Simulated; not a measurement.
# Li2CuO2 (Immm): equation of state, part 2 of 2

Earlier steps stand in the parts before.

## (5) Single point, PBE, 9.80 Å³/atom

input.yaml

```yaml
crystal:
  lattice:
    - [-1.43011, 1.827235, 4.6887]
    - [1.43011, -1.827235, 4.6887]
    - [1.43011, 1.827235, -4.6887]
  atoms:
    - { symbol: Cu, position: [0.5, 0.0, 0.5] }
    - { symbol: O, position: [0.6423, 0.6423, 0.0] }
    - { symbol: O, position: [0.3577, 0.3577, 0.0] }
    - { symbol: Li, position: [0.2131, 0.7131, 0.5] }
    - { symbol: Li, position: [0.7869, 0.2869, 0.5] }
hamiltonian:
  xc: pbe
  pseudopotentials: { kind: paw }
kpoints:
  mp_grid: { grid: [12, 12, 12] }
scf:
  occupations: { method: fermi_dirac, width: 0.05 }
output:
  forces: true
  stress: true
  eigenvalues: true
  write_density: true
  write_potential: true
  elf: true
  volumetric_format: npy
```

The run is started by

```sh
$ dft run input.yaml --threads 2 --pin off --max-ram 5632MiB --backend cpu --events-out ev --progress --plain --runs-dir out
```

It took 24 s on 2 threads of AMD EPYC (Zen 3), shared host; peak memory 0.56 GiB.

Results (log left out):

```
Free energy            : -8171.2544 eV
Pressure               : 3.3 GPa
Largest force          : 0.228 eV/Å
Band gap on the k mesh : none (metal or under the smearing width)
```

Caveat: the pressure holds a Pulay correction of +0.5 GPa for the finite cutoff; an odd number of electrons without spin polarisation forces a metal; a magnetic or distorted state may lie lower; the run has no spin polarisation, which matters if the crystal is magnetic; semilocal functionals often make such compounds metallic where correlation or magnetic order opens a gap, which also shifts bond lengths.

## (6) Single point, PBE, 10.00 Å³/atom (volume scaled by 1.02)

input.yaml, as its differences from that of step 5:

```diff
@@ -2,5 +2,5 @@
   lattice:
-    - [-1.43011, 1.827235, 4.6887]
-    - [1.43011, -1.827235, 4.6887]
-    - [1.43011, 1.827235, -4.6887]
+    - [-1.4395812032, 1.8393362467, 4.7197518983]
+    - [1.4395812032, -1.8393362467, 4.7197518983]
+    - [1.4395812032, 1.8393362467, -4.7197518983]
   atoms:
```

Potentials or basis: built-in PAW.

The run is started by

```sh
$ dft run input.yaml --threads 2 --pin off --max-ram 5632MiB --backend cpu --events-out ev --progress --plain --runs-dir out
```

Run time: 23 s. Hardware: 2 threads of AMD EPYC (Zen 3), shared host; peak memory 0.56 GiB.

The run converged. Its results:

| Property | Result |
| --- | --- |
| Free energy | -8171.2676 eV |
| Pressure | 1.1 GPa |
| Largest force | 0.204 eV/Å |
| Band gap on the k mesh | none (metal or under the smearing width) |

Caveat: the pressure holds a Pulay correction of +0.5 GPa for the finite cutoff; an odd number of electrons without spin polarisation forces a metal; a magnetic or distorted state may lie lower; the run has no spin polarisation, which matters if the crystal is magnetic; semilocal functionals often make such compounds metallic where correlation or magnetic order opens a gap, which also shifts bond lengths.

## (7) Single point, PBE, 10.19 Å³/atom (volume scaled by 1.04)

input.yaml, as its differences from that of step 6:

```diff
@@ -2,5 +2,5 @@
   lattice:
-    - [-1.4395812032, 1.8393362467, 4.7197518983]
-    - [1.4395812032, -1.8393362467, 4.7197518983]
-    - [1.4395812032, 1.8393362467, -4.7197518983]
+    - [-1.448929395, 1.8512803232, 4.7504004967]
+    - [1.448929395, -1.8512803232, 4.7504004967]
+    - [1.448929395, 1.8512803232, -4.7504004967]
   atoms:
@@ -22,5 +22 @@
   eigenvalues: true
-  write_density: true
-  write_potential: true
-  elf: true
-  volumetric_format: npy
```

Potentials or basis: built-in PAW.

The run is started by

```sh
$ dft run input.yaml --threads 2 --pin off --max-ram 5632MiB --backend cpu --events-out ev --progress --plain --runs-dir out
```

The log of the run:

```text
Warning: RAYON_NUM_THREADS=2 ignored (pool sized by the plan → 2); use --threads N
basis.fft_grid_basis auto: the FFT boxes are laid along the combinations [[1, 0, 1], [0, 1, 1], [0, 0, 1]] of the cell's own vectors, 3.703, 2.898 and 5.300 Å long. The dense box has 25×20×36 points. Along the cell's own vectors, as sized, it would have 36×36×36, 2.59 times as many. Of the 8 symmetry operations that the crystal satisfies within crystal.symmetry.tolerance (time reversal apart; of a slab, those that keep its plane) the dense box along the cell's own vectors carries 8, and the one as laid loses 6 of those. basis.fft_grid_basis: typed keeps the cell's own vectors: state it where this run's energies or levels are differenced outside the engine with another run's, or held beside a run that keeps those vectors.
Engine: dft, x86_64-unknown-linux-gnu
Pseudopotentials: kind: paw
Pseudopotential: Cu, paw, valence charge 19, recommended cutoff 420 eV (normal), Cu.paw
Pseudopotential: O, paw, valence charge 6, recommended cutoff 420 eV (normal), O.paw
Pseudopotential: Li, paw, valence charge 3, recommended cutoff 420 eV (normal), Li.paw
Functional definition: PBE
  parameter kappa = 0.804
  parameter beta = 0.06672455060314922
  exchange = pbe_x(kappa = kappa, mu = beta*pi^2/3)
  correlation = pbe_c(beta = beta)
Crystal: 5 atoms, lattice volume = 50.969 Å³
Basis set: ecut = 420 eV, 989 PW (Γ), FFT grids on a1+a3, a2+a3, a3, exchange–correlation on 50×40×72 points (8 copies of the dense FFT grid, shifted against one another)
Bands: 24, of which v1, the nominal top of the filled ones, is band 19 counted from 1 (18 counted from 0)
Symmetry: 8 space group operations
[... 35 lines left out ...]
  E_nonlocal   = 420.028448
  E_hartree    = 2882.514125
  E_xc         = -258.740739
  E_vxc        = -331.650415  (∫ρ·V_xc dr)
  E_paw        = -2019.041200  (= ΣΔE_a)
  E_vpaw       = -544.510680  (= ΣTr[D̂ρ^β])
  E_aug_tail   = 0.005269  (compensation charges beyond the density's cutoff)
  E_ewald      = -3175.156024
  E_smearing   = -0.029209  (= −TS)
  E_closure    = -0.000000  (closes the sum)
  Σ components = -8171.268012   (vs F -8171.268012, Δ=0.00e0)
--- Forces (eV/Å), atoms counted from 1 ---
  atom   1  Cu     0.00000000     0.00000000     0.00000000
  atom   2  O      0.00000000     0.00000000    -0.06980574
  atom   3  O      0.00000000     0.00000000     0.06980574
  atom   4  Li     0.00000000     0.00000000    -0.18121162
  atom   5  Li     0.00000000     0.00000000     0.18121162
  max |Σ_I F_I| component: 0.00e0 eV/Å
--- Stress (GPa, compression-positive) ---
        0.465230       0.000000       0.000000
        0.000000      -0.544364       0.000000
        0.000000       0.000000      -2.627641
  P = ⅓ Tr σ = -0.9023 GPa (-9.023 kbar)
--- Band table (eV; the first three rows and the last of 280) ---
  k-point 0: bands = ["-105.8180", "-63.3081", "-63.3013", "-62.9542", "-37.8962", "-37.7615", "-11.7071", "-10.8888", "0.7654", "1.9327", "2.2657", "3.6593", "3.8817", "4.4031", "4.4661", "4.4861", "4.5124", "5.1317", "6.9000", "8.6996", "12.0494", "16.2156", "16.5190", "17.5391"]
  k-point 1: bands = ["-105.8180", "-63.3090", "-63.3012", "-62.9542", "-37.8907", "-37.7650", "-11.6648", "-10.8843", "0.8522", "1.9116", "2.3060", "3.4088", "3.7824", "4.0785", "4.3203", "4.6280", "4.7684", "5.1290", "6.8795", "8.9599", "12.3710", "15.3646", "17.3339", "17.4511"]
  k-point 2: bands = ["-105.8179", "-63.3113", "-63.3010", "-62.9541", "-37.8755", "-37.7744", "-11.5467", "-10.8729", "1.0972", "1.8638", "2.4301", "2.9389", "3.1047", "3.9598", "4.2375", "4.8305", "4.9201", "5.0832", "6.8659", "9.4937", "13.1763", "14.7485", "17.0565", "17.2863"]
  k-point 279: bands = ["-105.8181", "-63.3081", "-63.3014", "-62.9542", "-37.8960", "-37.7616", "-11.4880", "-11.1524", "1.3535", "2.1093", "2.4988", "3.0761", "3.5205", "3.8790", "3.9206", "4.3648", "4.5129", "5.6101", "7.2937", "9.7919", "12.0102", "16.0252", "16.8705", "17.5329"]
```

Wall time 15 s (2 threads of AMD EPYC (Zen 3), shared host); peak memory 0.56 GiB.

Results:

```yaml
Free_energy: -8171.2680 eV
Pressure: -0.9 GPa
Largest_force: 0.181 eV/Å
Band_gap_on_the_k_mesh: none (metal or under the smearing width)
```

Caveat: the pressure holds a Pulay correction of +0.5 GPa for the finite cutoff; an odd number of electrons without spin polarisation forces a metal; a magnetic or distorted state may lie lower; the run has no spin polarisation, which matters if the crystal is magnetic; semilocal functionals often make such compounds metallic where correlation or magnetic order opens a gap, which also shifts bond lengths.

## (8) Single point, PBE, 10.39 Å³/atom (volume scaled by 1.06)

input.yaml, as its differences from that of step 7:

```diff
@@ -2,5 +2,5 @@
   lattice:
-    - [-1.448929395, 1.8512803232, 4.7504004967]
-    - [1.448929395, -1.8512803232, 4.7504004967]
-    - [1.448929395, 1.8512803232, -4.7504004967]
+    - [-1.4581584935, 1.8630722356, 4.7806586405]
+    - [1.4581584935, -1.8630722356, 4.7806586405]
+    - [1.4581584935, 1.8630722356, -4.7806586405]
   atoms:
```

The run is started by

```sh
$ dft run input.yaml --threads 2 --pin off --max-ram 5632MiB --backend cpu --events-out ev --progress --plain --runs-dir out
```

It took 16 s on 2 threads of AMD EPYC (Zen 3), shared host; peak memory 0.56 GiB.

The run converged. Its results:

```yaml
Free_energy: -8171.2569 eV
Pressure: -2.7 GPa
Largest_force: 0.160 eV/Å
Band_gap_on_the_k_mesh: none (metal or under the smearing width)
```

Caveat: the pressure holds a Pulay correction of +0.5 GPa for the finite cutoff; an odd number of electrons without spin polarisation forces a metal; a magnetic or distorted state may lie lower; the run has no spin polarisation, which matters if the crystal is magnetic; semilocal functionals often make such compounds metallic where correlation or magnetic order opens a gap, which also shifts bond lengths.

## (9) Equation of state, PBE

Potentials or basis: built-in PAW.

No new run: the results of the series are fitted here.

Results:

```
Equilibrium volume                        : 10.10 Å³/atom
Bulk modulus at fixed shape and positions : 102 GPa
Pressure derivative of the bulk modulus   : 4.3
```

Energy against volume, from the lowest point:
```
volume (Å³/atom)  energy (meV/atom)
           9.214              28.83
           9.410              16.76
           9.606               8.17
           9.802               2.72
           9.998               0.08
          10.194               0.00
          10.390               2.22
```

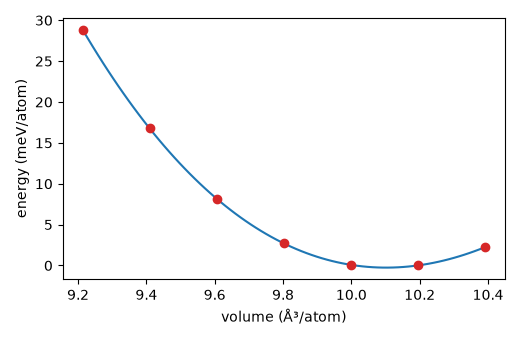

Energy against volume with the fitted curve.

Caveat: the cell was scaled at fixed shape and fractional positions, which overstates the stiffness of a crystal with free parameters, most of all of layers and chains; the run has no spin polarisation, which matters if the crystal is magnetic.
